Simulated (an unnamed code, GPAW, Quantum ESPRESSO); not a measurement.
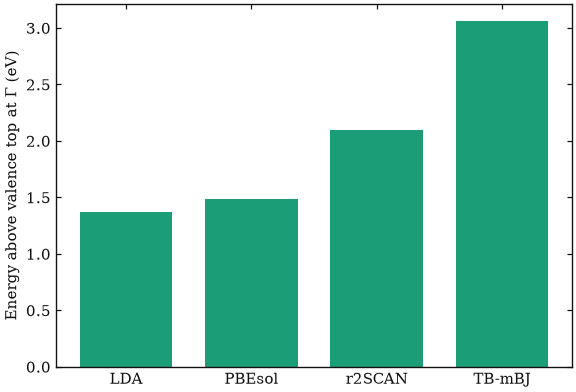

Lowest conduction level at Γ, counted from the valence-band top at Γ, by several methods on one cell of Zn2SeS, space group P-4m2, 4 atoms in the cell; a = 3.909 Å, c = 5.522 Å (tetragonal axes). All runs are without spin-orbit coupling and carry no moments. The cell is at −4 GPa in LDA.

How do the methods rank at Γ?

From low to high: LDA 1.37, PBEsol 1.49, r2SCAN 2.10, TB-mBJ 3.06 eV.

```
method           program  Γ (eV)
   LDA      unnamed LAPW    1.37
PBEsol      unnamed LAPW    1.49
r2SCAN  Quantum ESPRESSO    2.10
TB-mBJ              GPAW    3.06
```

Settings. LDA: all-electron LAPW, 7×7×5 k mesh, Fermi-Dirac smearing of 0.05 eV (unnamed code). PBEsol: all-electron LAPW, 7×7×5 k mesh, Fermi-Dirac smearing of 0.05 eV (unnamed code). r2SCAN: SG15 PBE 1.2, 5×5×4 k mesh, 952 eV cutoff, Fermi-Dirac smearing of 0.05 eV (Quantum ESPRESSO 7.5). TB-mBJ: GPAW PAW data sets for LDA (gpaw-data 1.2.1), 6×6×4 k mesh, 600 eV cutoff, Fermi-Dirac smearing of 0.05 eV (GPAW 26.7.0).

The runs come from different programs and meshes, which adds differences of its own. Spin-orbit coupling is left out, which matters for Se. The cell comes from a database of computed structures, and whether it is the stable form of this composition wasn't checked. LDA, GGA and most meta-GGA functionals understate gaps. r2SCAN: the potentials were made for another functional. TB-mBJ: the PAW data sets were made with another functional. TB-mBJ: this is a model potential built to give gaps, with no total energy.

Wall time of the runs with 4 atoms in the input: PBEsol single point in the unnamed code, 18 s on 2 threads; LDA band structure in the unnamed code, 44 s on 2 threads. They ran on various Arm Neoverse and Intel Xeon processors. Each time covers all that its run computed. The hosts were shared, and the unnamed code was a development build.
